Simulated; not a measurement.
## Geometry relaxation of MgZn17O18 (part 1 of 2)

System: MgZn17O18 (defect cell, 36 atoms in the cell).
Method: DFT PBE, scalar-relativistic, plane waves, PAW, no spin polarisation.

The structure derives from a Materials Project entry. It belongs to a series of runs on one base structure; here: Mg_Zn, charge +0, atoms relaxed at the host's cell.

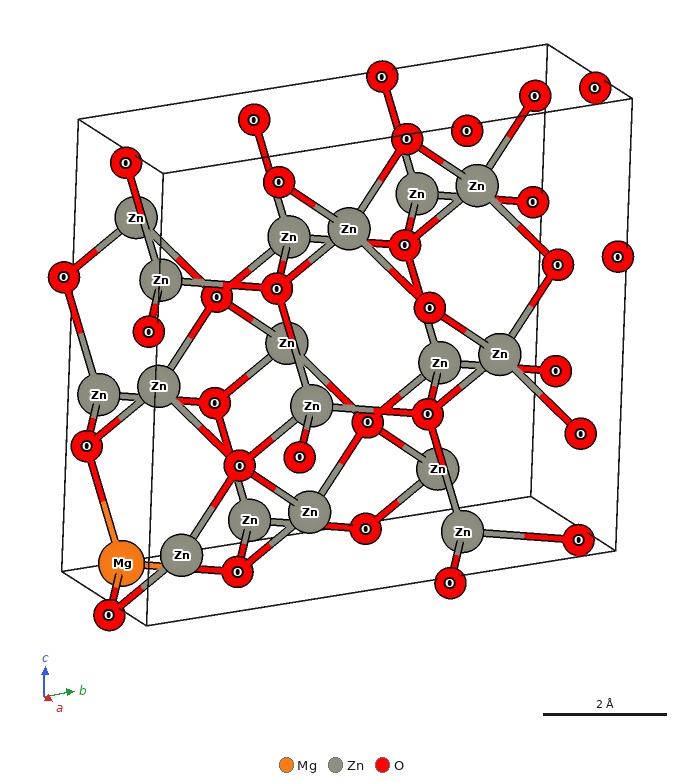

The structure as given in the input (ball-and-stick view of the cell of the calculation, seen slightly off an axis).

### Key numbers

| quantity | value |
| --- | --- |
| outcome | converged |
| electrons treated | 322 |
| free energy | −68570.4547 eV |
| Fermi energy | 7.536 eV |
| gap on the k-point mesh | 2.07 eV |
| final volume | 443.69 Å³ |
| largest force (length of the vector) at the end | 0.013 eV/Å |
| hardware | 8 threads of Arm Neoverse V1, 24 GiB of memory available, shared host |
| wall time | 18 s (CPU time 2.2 min) |
| peak memory | 1.2 GiB |

### Input file
```yaml
crystal:
  lattice:
    - [-1.0e-10, -5.680065669, -5.2931776513]
    - [-4.9190811645, 2.8400328345, -5.2931776513]
    - [4.9190811645, 2.8400328344, -5.2931776513]
  atoms:
    - { symbol: Mg, position: [0.388688156, 0.0553548227, 0.0553548227] }
    - { symbol: Zn, position: [0.0553548227, 0.388688156, 0.0553548227] }
    - { symbol: Zn, position: [0.388688156, 0.7220214894, 0.388688156] }
    - { symbol: Zn, position: [0.388688156, 0.388688156, 0.7220214894] }
    - { symbol: Zn, position: [0.0553548227, 0.0553548227, 0.388688156] }
    - { symbol: Zn, position: [0.7220214894, 0.7220214894, 0.0553548227] }
    - { symbol: Zn, position: [0.7220214894, 0.388688156, 0.388688156] }
    - { symbol: Zn, position: [0.0553548227, 0.7220214894, 0.7220214894] }
    - { symbol: Zn, position: [0.7220214894, 0.0553548227, 0.7220214894] }
    - { symbol: Zn, position: [0.4442437116, 0.4442437116, 0.1109103782] }
    - { symbol: Zn, position: [0.1109103782, 0.7775770449, 0.1109103782] }
    - { symbol: Zn, position: [0.4442437116, 0.1109103782, 0.4442437116] }
    - { symbol: Zn, position: [0.4442437116, 0.7775770449, 0.7775770449] }
    - { symbol: Zn, position: [0.1109103782, 0.4442437116, 0.4442437116] }
    - { symbol: Zn, position: [0.7775770449, 0.1109103782, 0.1109103782] }
    - { symbol: Zn, position: [0.7775770449, 0.7775770449, 0.4442437116] }
    - { symbol: Zn, position: [0.1109103782, 0.1109103782, 0.7775770449] }
    - { symbol: Zn, position: [0.7775770449, 0.4442437116, 0.7775770449] }
    - { symbol: O, position: [0.2623196218, 0.9289862884, 0.9289862884] }
    - { symbol: O, position: [0.9289862884, 0.2623196218, 0.9289862884] }
    - { symbol: O, position: [0.2623196218, 0.5956529551, 0.2623196218] }
    - { symbol: O, position: [0.2623196218, 0.2623196218, 0.5956529551] }
    - { symbol: O, position: [0.9289862884, 0.9289862884, 0.2623196218] }
    - { symbol: O, position: [0.5956529551, 0.5956529551, 0.9289862884] }
    - { symbol: O, position: [0.5956529551, 0.2623196218, 0.2623196218] }
    - { symbol: O, position: [0.9289862884, 0.5956529551, 0.5956529551] }
    - { symbol: O, position: [0.5956529551, 0.9289862884, 0.5956529551] }
    - { symbol: O, position: [0.3178751773, 0.3178751773, 0.984541844] }
    - { symbol: O, position: [0.984541844, 0.6512085106, 0.984541844] }
    - { symbol: O, position: [0.3178751773, 0.984541844, 0.3178751773] }
    - { symbol: O, position: [0.3178751773, 0.6512085106, 0.6512085106] }
    - { symbol: O, position: [0.984541844, 0.3178751773, 0.3178751773] }
    - { symbol: O, position: [0.6512085106, 0.984541844, 0.984541844] }
    - { symbol: O, position: [0.6512085106, 0.6512085106, 0.3178751773] }
    - { symbol: O, position: [0.984541844, 0.984541844, 0.6512085106] }
    - { symbol: O, position: [0.6512085106, 0.3178751773, 0.6512085106] }
  host:
    lattice:
      - [3.279387443, 0.0, 0.0]
      - [-1.6396937215, 2.8400328345, 0.0]
      - [0.0, 0.0, 5.2931776513]
    atoms:
      - { symbol: Zn, position: [0.6666666667, 0.3333333333, 0.5006021986] }
      - { symbol: Zn, position: [0.3333333333, 0.6666666667, 0.0006021986] }
      - { symbol: O, position: [0.6666666667, 0.3333333333, 0.8797078014] }
      - { symbol: O, position: [0.3333333333, 0.6666666667, 0.3797078014] }
basis:
  ecutwfc: 420
  xc_grid: 2
kpoints:
  mp_grid: { grid: [2, 2, 2], shift: [0.5, 0.5, 0.5] }
hamiltonian:
  xc: pbe
scf:
  occupations: { method: gaussian, width: 0.02 }
output:
  forces: true
  stress: false
  eigenvalues: true
  charged_corrections: { defect_position: [0.38868816, 0.05535482, 0.05535482] }
  write_density: true
  write_potential: true
  elf: true
  volumetric_format: npy
relax:
  adjacent_minimum: "off"
  f_tol: 0.03
  max_steps: 40
```

Launch command:
```bash
dft run input.yaml --threads 8 --pin off --max-ram 16384MiB --backend cpu --events-out ev --progress --plain --runs-dir out
```

### Log
```
Engine: dft, aarch64-unknown-linux-gnu
Pseudopotentials: kind: paw
Pseudopotential: Mg, paw, valence charge 10, recommended cutoff 420 eV (normal), Mg.paw
Pseudopotential: Zn, paw, valence charge 12, recommended cutoff 420 eV (normal), Zn.paw
Pseudopotential: O, paw, valence charge 6, recommended cutoff 420 eV (normal), O.paw
Functional definition: PBE
  parameter kappa = 0.804
  parameter beta = 0.06672455060314922
  exchange = pbe_x(kappa = kappa, mu = beta*pi^2/3)
  correlation = pbe_c(beta = beta)
Crystal: 36 atoms, lattice volume = 443.685 Å³
Basis set: ecut = 420 eV, 8645 PW (Γ), exchange–correlation on 108×108×108 points (8 copies of the dense FFT grid, shifted against one another)
Bands: 197, of which v1, the nominal top of the filled ones, is band 161 counted from 1 (160 counted from 0)
Symmetry: 6 space group operations
Space group: R3m (ITA 160), of the structure as read, at distance tolerance 7.6e-5 Å
k-points: 2 of 8 (time reversal used)
Non-local potential: Mg, projectors of the file, l = 0: 3, l = 1: 2, l = 2: 1
Non-local potential: Zn, projectors of the file, l = 0: 2, l = 1: 2, l = 2: 3, l = 3: 1
Non-local potential: O, projectors of the file, l = 0: 2, l = 1: 2, l = 2: 1
PAW form: soft (Blöchl's): semilocal exchange-correlation on the pseudo side does not see the compensation charge
PAW one-centre angular grid: Mg, 110 points (default); XC on 64 Gauss nodes
PAW one-centre angular grid: Zn, 590 points (default); XC on 64 Gauss nodes
PAW one-centre angular grid: O, 110 points (default); XC on 64 Gauss nodes
Initial density: superposition of atomic densities (neutral atoms: chi_scale 0, normalization atom), corrected by the library's trained network
Initial wavefunctions: pseudopotential atomic-orbital guess
Functional: x = pbe(κ = 0.804, μ = 0.2195149727645171), c = pbe(β = 0.06672455060314922)
SCF iter   1: F=—  HF=-68570.445017 eV  |F-HF|=—  |Δ(HF+E_count)|=         —  Δρ=8.25e-4  dr2=2.87e-3  ethr=1.77e-3  ⟨swp⟩=5.5  Hψ=1595  notcnv=0  defer=10
preconditioner: auto → Resta (q_TF=auto, 2.586 Å⁻¹)  ε∞=7.3  [insulator: Δε(μ)=2.069 eV  Ē_g=12.476 eV  σ=0.020 eV  W_gap=1.00  n_scr=130 (ndim 8)  ℏωp=31.2 eV  f_vac=0.041  D(μ)=0.00/eV (n_scr^D=0)  ε∞_Penn≈7.3]
SCF iter   2: F=—  HF=-68570.446430 eV  |F-HF|=—  |Δ(HF+E_count)|=   1.41e-3  Δρ=4.07e-4  dr2=5.17e-4  ethr=8.90e-7  ⟨swp⟩=2.5  Hψ=788  notcnv=0  defer=59
SCF iter   3: F=—  HF=-68570.447246 eV  |F-HF|=—  |Δ(HF+E_count)|=   8.17e-4  Δρ=1.90e-4  dr2=2.17e-4  ethr=1.60e-7  ⟨swp⟩=2.0  Hψ=636  notcnv=0  defer=59
SCF iter   4: F=—  HF=-68570.447407 eV  |F-HF|=—  |Δ(HF+E_count)|=   1.61e-4  Δρ=5.28e-5  dr2=1.64e-5  ethr=6.75e-8  ⟨swp⟩=2.0  Hψ=613  notcnv=0  defer=59
iter 5 did not close the SCF: its close was put off for the readings that it lacked (scf_convergence_deferred on its scf_iter line)
SCF iter   5: F=-68570.447411 eV  HF=-68570.447411 eV  |F-HF|=2.07e-7  |Δ(HF+E_count)|=   3.82e-6  Δρ=2.80e-5  dr2=3.97e-6  ethr=5.09e-9  ⟨swp⟩=2.5  Hψ=636  notcnv=0  defer=59
SCF iter   6: F=-68570.447412 eV  HF=-68570.447413 eV  |F-HF|=1.28e-6  |Δ(HF+E_count)|=   2.00e-6  Δρ=1.92e-5  dr2=1.71e-6  ethr=1.23e-9  ⟨swp⟩=15.0  Hψ=3733  notcnv=0
SCF 1 converged in 6 iterations: F = -68570.447412 eV  dr2 = 1.71e-6
  greatest PAW one-centre occupation: 1.000 electrons in one spin orbital (limit 2), on the Mg atom at site 0 (counted from 0), in its partial waves of l = 0
relax step   1: F+E_penalty+E_count = -68570.44741155 eV  Δ(F+E_penalty+E_count) = +0.000e0 eV  max|allowed force component| = 1.773e-1 eV/Å  Δτ_max = 0.0000 Å  (6 SCF iters, dr2 threshold 2.25e-5 eV, accepted)
Initial density: handed on by an earlier stage of this run
Initial wavefunctions: those handed on with the density
iter 1 solved again at ethr=2.98e-7 eV; its pass at ethr=3.10e-3 eV (dr2=9.61e-4 eV) is discarded
SCF iter   1: F=—  HF=-68570.453200 eV  |F-HF|=—  |Δ(HF+E_count)|=         —  Δρ=7.27e-4  dr2=9.94e-4  ethr=2.98e-7  ⟨swp⟩=2.0  Hψ=1027  notcnv=0  defer=59
preconditioner: auto → Resta (q_TF=auto, 2.586 Å⁻¹)  ε∞=7.3  [insulator: Δε(μ)=2.068 eV  Ē_g=12.473 eV  σ=0.020 eV  W_gap=1.00  n_scr=130 (ndim 8)  ℏωp=31.2 eV  f_vac=0.042  D(μ)=0.00/eV (n_scr^D=0)  ε∞_Penn≈7.3]
SCF iter   2: F=—  HF=-68570.452637 eV  |F-HF|=—  |Δ(HF+E_count)|=   5.63e-4  Δρ=3.61e-4  dr2=2.45e-4  ethr=2.98e-7  ⟨swp⟩=2.0  Hψ=614  notcnv=0  defer=59
SCF iter   3: F=—  HF=-68570.452567 eV  |F-HF|=—  |Δ(HF+E_count)|=   7.01e-5  Δρ=7.62e-5  dr2=2.30e-5  ethr=7.62e-8  ⟨swp⟩=2.0  Hψ=614  notcnv=0  defer=59
SCF iter   4: F=—  HF=-68570.452565 eV  |F-HF|=—  |Δ(HF+E_count)|=   2.11e-6  Δρ=2.83e-5  dr2=4.72e-6  ethr=7.15e-9  ⟨swp⟩=2.0  Hψ=642  notcnv=0  defer=59
SCF iter   5: F=-68570.452564 eV  HF=-68570.452565 eV  |F-HF|=7.93e-7  |Δ(HF+E_count)|=   2.32e-7  Δρ=1.46e-5  dr2=1.14e-6  ethr=6.10e-10  ⟨swp⟩=15.0  Hψ=3851  notcnv=0
SCF 2 converged in 5 iterations: F = -68570.452564 eV  dr2 = 1.14e-6
relax step   2: F+E_penalty+E_count = -68570.45256407 eV  Δ(F+E_penalty+E_count) = -5.153e-3 eV  max|allowed force component| = 9.524e-2 eV/Å  Δτ_max = 0.0096 Å  (5 SCF iters, dr2 threshold 1.97e-6 eV, accepted)
SCF iter   1: F=—  HF=-68570.455011 eV  |F-HF|=—  |Δ(HF+E_count)|=         —  Δρ=8.81e-4  dr2=1.44e-3  ethr=4.62e-6  ⟨swp⟩=2.5  Hψ=800  notcnv=0  defer=59
preconditioner: auto → Resta (q_TF=auto, 2.586 Å⁻¹)  ε∞=7.3  [insulator: Δε(μ)=2.069 eV  Ē_g=12.472 eV  σ=0.020 eV  W_gap=1.00  n_scr=130 (ndim 8)  ℏωp=31.2 eV  f_vac=0.042  D(μ)=0.00/eV (n_scr^D=0)  ε∞_Penn≈7.3]
SCF iter   2: F=—  HF=-68570.454581 eV  |F-HF|=—  |Δ(HF+E_count)|=   4.30e-4  Δρ=4.36e-4  dr2=3.56e-4  ethr=4.48e-7  ⟨swp⟩=2.0  Hψ=769  notcnv=0  defer=59
SCF iter   3: F=—  HF=-68570.454479 eV  |F-HF|=—  |Δ(HF+E_count)|=   1.02e-4  Δρ=1.00e-4  dr2=3.96e-5  ethr=1.11e-7  ⟨swp⟩=2.0  Hψ=655  notcnv=0  defer=59
SCF iter   4: F=—  HF=-68570.454713 eV  |F-HF|=—  |Δ(HF+E_count)|=   2.34e-4  Δρ=3.55e-5  dr2=6.95e-6  ethr=1.23e-8  ⟨swp⟩=2.0  Hψ=655  notcnv=0  defer=59
SCF iter   5: F=—  HF=-68570.454714 eV  |F-HF|=—  |Δ(HF+E_count)|=   4.49e-7  Δρ=1.80e-5  dr2=1.52e-6  ethr=2.16e-9  ⟨swp⟩=2.0  Hψ=655  notcnv=0  defer=59
SCF iter   6: F=—  HF=-68570.454713 eV  |F-HF|=—  |Δ(HF+E_count)|=   3.26e-7  Δρ=6.62e-6  dr2=2.53e-7  ethr=4.73e-10  ⟨swp⟩=2.0  Hψ=618  notcnv=0  defer=59
SCF iter   7: F=-68570.454713 eV  HF=-68570.454713 eV  |F-HF|=1.17e-8  |Δ(HF+E_count)|=   9.55e-9  Δρ=2.62e-6  dr2=4.46e-8  ethr=3.11e-11  ⟨swp⟩=14.0  Hψ=3075  notcnv=0
SCF 3 converged in 7 iterations: F = -68570.454713 eV  dr2 = 4.46e-8
relax step   3: F+E_penalty+E_count = -68570.45471341 eV  Δ(F+E_penalty+E_count) = -2.149e-3 eV  max|allowed force component| = 1.339e-2 eV/Å  Δτ_max = 0.0129 Å  (7 SCF iters, accepted)
```

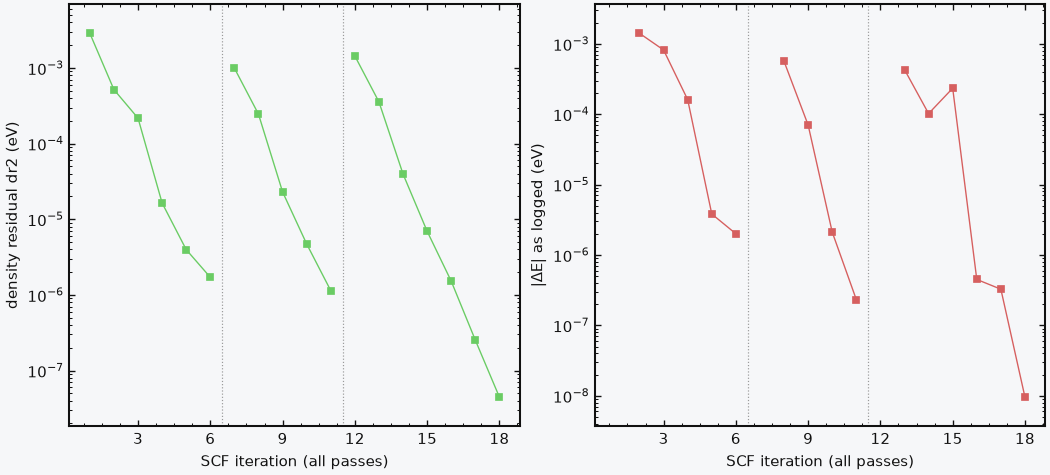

Convergence of the self-consistent field: density residual dr2 and size of the energy change against the SCF iteration. The dotted lines part the SCF passes of the relaxation: geometry steps, rejected trials and re-solves on a re-selected basis. The passes take 6, 5 and 7 iterations.

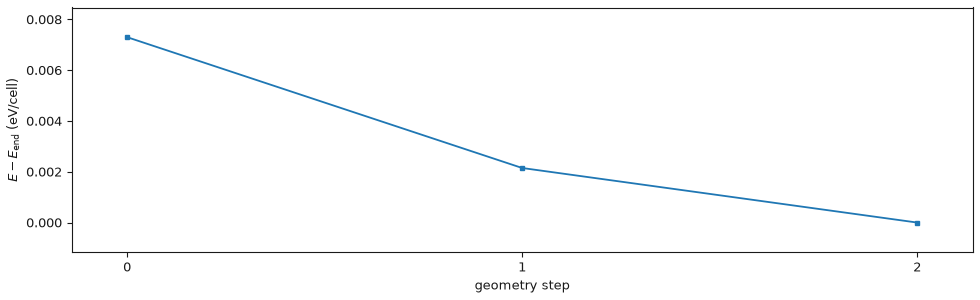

Progress of the relaxation, step by step (the first geometry is step 0 here and step 1 in the log).

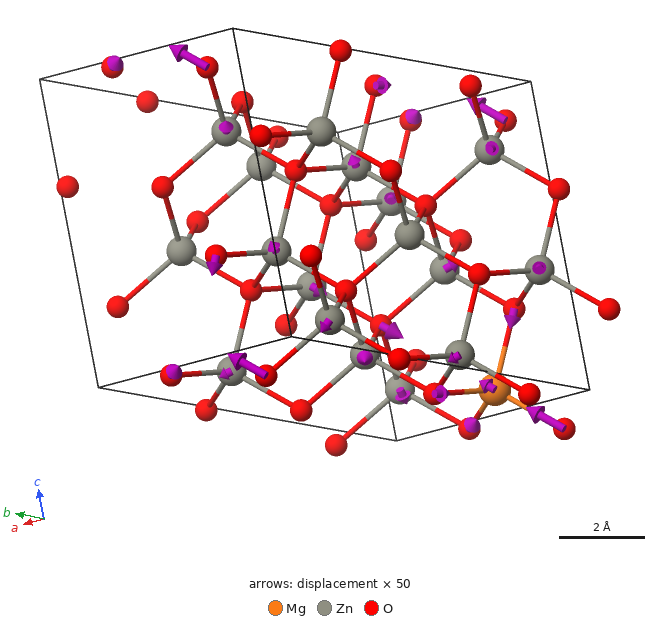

The starting structure with the displacements as pink arrows, magnified 50 times (ball-and-stick view of the cell of the calculation, with bonded neighbours outside it, seen at an oblique angle). The largest move is that of O19, 0.023 Å. Largest moves by element: O 0.023 Å, Mg 0.009 Å, Zn 0.009 Å. The cell stays as it was. Among the contacts that change: Mg1–O19 2.007 → 1.993 Å, Mg1–O28 1.999 → 1.985 Å. Over 2 geometry steps the energy falls by 7.3 meV per cell of the calculation. The largest force component goes from 0.18 to 0.013 eV/Å. (Atoms are counted from 1 in the order of the input.)

```
SCF converged after 7 iterations
Free energy (F): -68570.454713 eV
Harris-Foulkes:  -68570.454713 eV  (|F-HF|=1.17e-8)
Internal energy: -68570.454713 eV  (E = F + TS)
E sigma→0 (E₀):  -68570.454713 eV
Fermi energy:    7.535513 eV
--- Per-component energies (eV) ---
  E_band       = 89.100848
  E_kinetic    = 5438.760240
  E_local      = -36393.177634  (includes V_loc(G=0)·N_el)
  E_nonlocal   = 11492.351374
  E_hartree    = 14841.254657
  E_xc         = -3668.412018
  E_vxc        = -2589.786649  (∫ρ·V_xc dr)
  E_paw        = -34285.514987  (= ΣΔE_a)
  E_vpaw       = -7541.600340  (= ΣTr[D̂ρ^β])
  E_aug_tail   = 0.037839  (compensation charges beyond the density's cutoff)
  E_ewald      = -25995.754185
  E_smearing   = -0.000000  (= −TS)
  E_closure    = -0.000000  (closes the sum)
  Σ components = -68570.454713   (vs F -68570.454713, Δ=0.00e0)
--- Forces (eV/Å), atoms counted from 1 ---
  atom   1  Mg    -0.00000000    -0.00000000    -0.00685897
  atom   2  Zn    -0.00076547    -0.00110946    -0.00202204
  atom   3  Zn    -0.00057808     0.00121765    -0.00202204
  atom   4  Zn     0.00057808     0.00121765    -0.00202204
  atom   5  Zn     0.00076547    -0.00110946    -0.00202204
  atom   6  Zn    -0.00134356    -0.00010819    -0.00202204
  atom   7  Zn     0.00000000     0.00000000     0.00710237
  atom   8  Zn     0.00000000     0.00000000     0.01338522
  atom   9  Zn     0.00134356    -0.00010819    -0.00202204
  atom  10  Zn    -0.00414720     0.00239439    -0.00761868
  atom  11  Zn    -0.00311185    -0.00179663    -0.00040461
  atom  12  Zn     0.00414720     0.00239439    -0.00761868
  atom  13  Zn     0.00000000     0.00359326    -0.00040461
  atom  14  Zn    -0.00000000    -0.00209057     0.00472172
  atom  15  Zn    -0.00000000    -0.00478877    -0.00761868
  atom  16  Zn    -0.00181049     0.00104528     0.00472172
  atom  17  Zn     0.00311185    -0.00179663    -0.00040461
  atom  18  Zn     0.00181049     0.00104528     0.00472172
  atom  19  O      0.00000000     0.00000000     0.00511916
  atom  20  O      0.00133802     0.00327860     0.00281158
  atom  21  O      0.00217034    -0.00279806     0.00281158
  atom  22  O     -0.00217034    -0.00279806     0.00281158
  atom  23  O     -0.00133802     0.00327860     0.00281158
  atom  24  O      0.00350836    -0.00048054     0.00281158
  atom  25  O     -0.00000000    -0.00000000    -0.00290331
  atom  26  O     -0.00000000    -0.00000000    -0.01084307
  atom  27  O     -0.00350836    -0.00048054     0.00281158
  atom  28  O     -0.00291893     0.00168525     0.00553103
  atom  29  O      0.00165254     0.00095410    -0.00244546
  atom  30  O      0.00291893     0.00168525     0.00553103
  atom  31  O     -0.00000000    -0.00190819    -0.00244546
  atom  32  O     -0.00000000     0.00041638    -0.00302926
  atom  33  O     -0.00000000    -0.00337050     0.00553103
  atom  34  O      0.00036060    -0.00020819    -0.00302926
  atom  35  O     -0.00165254     0.00095410    -0.00244546
  atom  36  O     -0.00036060    -0.00020819    -0.00302926
  max |Σ_I F_I| component: 2.90e-6 eV/Å
--- Band table (eV) ---
```
